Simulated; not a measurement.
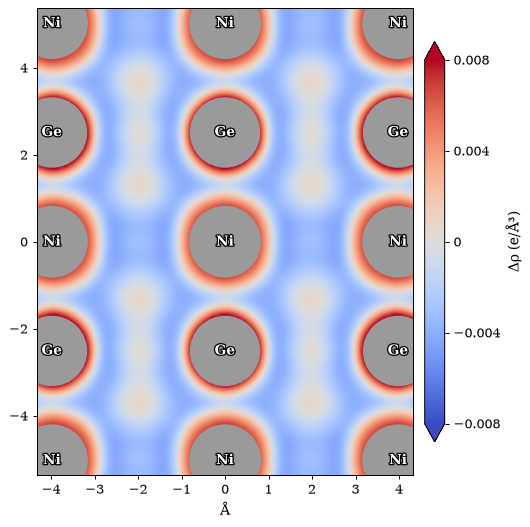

Ni2Ge: difference of two self-consistent densities at the same geometry, ρ(LDA) − ρ(PBE), on the (100) plane of the conventional cell. Grey discs cover the cores, where the PAW densities can't be compared. Cores are masked to 0.8 Å (Ni) and 0.8 Å (Ge).

Space group P6_3/mmc; computed without spin polarisation. The cell comes from a database of computed structures, not from a measurement.

Both runs: unnamed code, scalar-relativistic, plane waves and PAW, same cutoff, k-points and PAW files (made with PBE).

```xyz
6
Lattice="3.9798 0.0000 0.0000 -1.9899 3.4466 0.0000 0.0000 0.0000 5.0239" Properties=species:S:1:pos:R:3 pbc="T T T"
Ni    1.9899    1.1489    1.2560
Ni    0.0000    2.2978    3.7679
Ni    0.0000    0.0000    0.0000
Ni    0.0000    0.0000    2.5119
Ge    1.9899    1.1489    3.7679
Ge    0.0000    2.2978    1.2560
```

> How does the change of level move the electrons?

Against PBE, and outside the masked cores, the largest gain lies at the edge of the masked core of Ge, and the largest loss, 0.005 e/Å³, lies 1.4 Å from a germanium nucleus and 1.6 Å from a nickel one.
- Bader charges are Ni −0.21 to +0.01 and Ge +0.21 e with PBE and Ni −0.23 to −0.02 and Ge +0.26 e with LDA. Among metals such charges hang on how the charge between the atoms is shared out.
- At this volume the pressure is 8 GPa with PBE and −7 GPa with LDA.

Run times: 32 s (LDA) and 37 s (base cell), on 2 threads of Arm Neoverse V2, with other jobs on the host.
